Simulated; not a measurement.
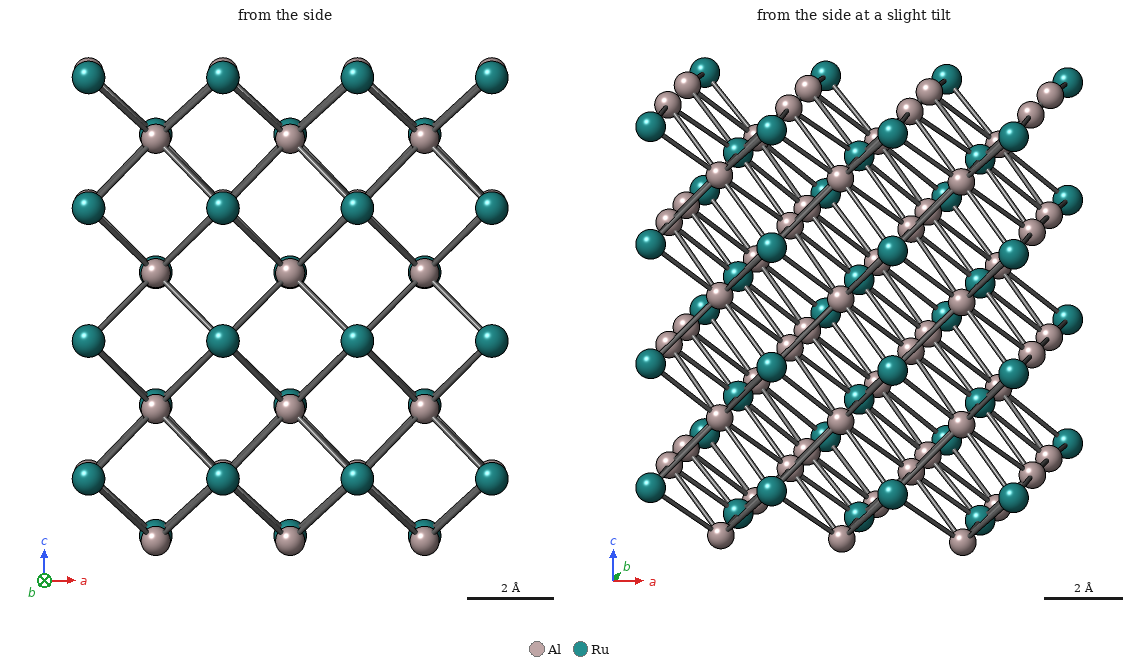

A ball-and-stick picture of a periodic slab, seen from the side and from the side at a slight tilt. The surface normal points up in side views; the vacuum is left out. 3×1 cells are drawn in the plane, with atoms at the edges repeated.

The cell holds 16 Al, 8 Ru. The slab was cut from bulk Al2Ru (I4/mmm).

Question: Are the two faces alike, and what ends them?

Answer: The top face ends in Al and Ru, the bottom face in Al and Ru. The two faces are alike.

Question: What is the slab's thickness, atom centre to atom centre?

Answer: About 11 Å from the lowest to the highest atom.

Question: State the number of planes and their content from above.

Answer: Eight planes: Al2Ru / Al2Ru / Al2Ru / Al2Ru / Al2Ru / Al2Ru / Al2Ru / Al2Ru.

Question: Give the Miller indices of the face.

Answer: (1 0 0).

Method used: DFT PBE, scalar-relativistic, plane waves, PAW. It ran with plane waves up to 420 eV, k-points on an 11×4×1 grid, Gaussian smearing of 0.1 eV, no spin polarisation.

Question: How much energy takes an electron from the Fermi level to the vacuum on each side?

Answer: 4.30 eV on both faces.

The initial geometry was a structure based on an entry of the Materials Project, from which, or from its relaxed cell, a slab was cut. The atoms were relaxed in a fixed cell with DFT PBE, scalar-relativistic, plane waves, PAW.

Cost: the PBE relaxation behind this (24 atoms in its input) needed 9.6 min of wall time on 2 threads of Intel Xeon at 2.7 GHz, with a peak memory of 1.8 GiB. Launch command: `dft run input.yaml --threads 2 --pin off --max-ram 5120MiB --backend cpu --events-out ev --progress --plain --runs-dir out`. The host was shared, and the program was a development build.
